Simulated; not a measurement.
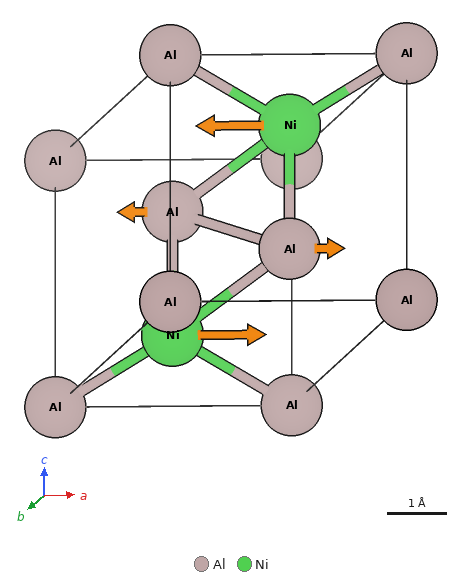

Lattice vibrations of solid Al$_{3}$Ni$_{2}$, space group P-3m1 (No. 164), at the zone centre. The optical levels lie at 193 (×2), 206, 221, 225 (×2), 288 (×2), 341, 353 (×2), 370 cm⁻¹. One mode is drawn. The orange arrows are the displacements of the atoms (eigenvector over the root of the mass), of arbitrary overall length and sign. The picture is a ball-and-stick view of the cell of the calculation, seen from a free direction.

The calculation used DFT PBE, scalar-relativistic, plane waves, PAW. Settings: plane-wave cutoff 420 eV; k-point mesh 12 × 12 × 8; occupations fermi dirac; smearing width 0.15 eV; no spin polarisation.

The frequencies depend somewhat on the k-mesh and the smearing.

**Which of these frequencies is the drawn mode's?**

The level at 193 cm⁻¹. This is the E_g mode (doubly degenerate; one member of the set is drawn), the lowest optical level, Raman-active by symmetry. The Al (1a) atoms stay at rest; all motion is along a; atoms of one kind move against one another, with no net shift of any sublattice; the kinetic energy is shared as Ni 91 %, Al 9 %.

Limits of the set-up: an element that often carries a moment was run without spin polarisation.

Time and hardware: the PBE phonon run behind this took 36 min of wall time on one thread of Arm Neoverse V1, with a peak memory of 1.6 GiB. Command: `dft run input.yaml --threads 1 --pin off --max-ram 2560MiB --backend cpu --events-out ev --progress --plain --runs-dir out`. The host was shared, so the time is rough. The program was a development build.
